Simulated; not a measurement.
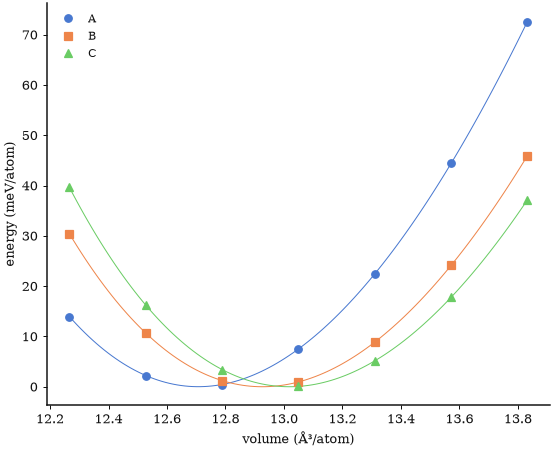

The plot gives the computed energy against volume, with one curve for each functional, for SiRu (space group P2_13). The labels are replaced by letters. In alphabetical order the cases are: LDA; PBEsol; r2SCAN.

Calculation: plane-wave DFT, no spin polarisation; energies at scaled volumes of the given cell, shape and fractions fixed, counted from the fit's minimum, third-order Birch-Murnaghan fit. All runs: no spin polarisation.

- k mesh: 6×6×6
- occupations: Fermi–Dirac
- smearing width: 0.05 eV
- potentials: built-in PAW

Question: Which letter stands for which functional?

Answer: A: LDA; B: PBEsol; C: r2SCAN.

Note: the atomic fractions, and in a volume scan the shape, are frozen while scaling, which makes layered, chain and framework solids too stiff.

Timing: 24 timed runs behind this (inputs of 8 atoms) took 1.3 to 82 s of wall time each (median 3.5 s), on 4 threads of various Arm Neoverse and Intel Xeon processors. The hosts were shared, and the program was a development build.
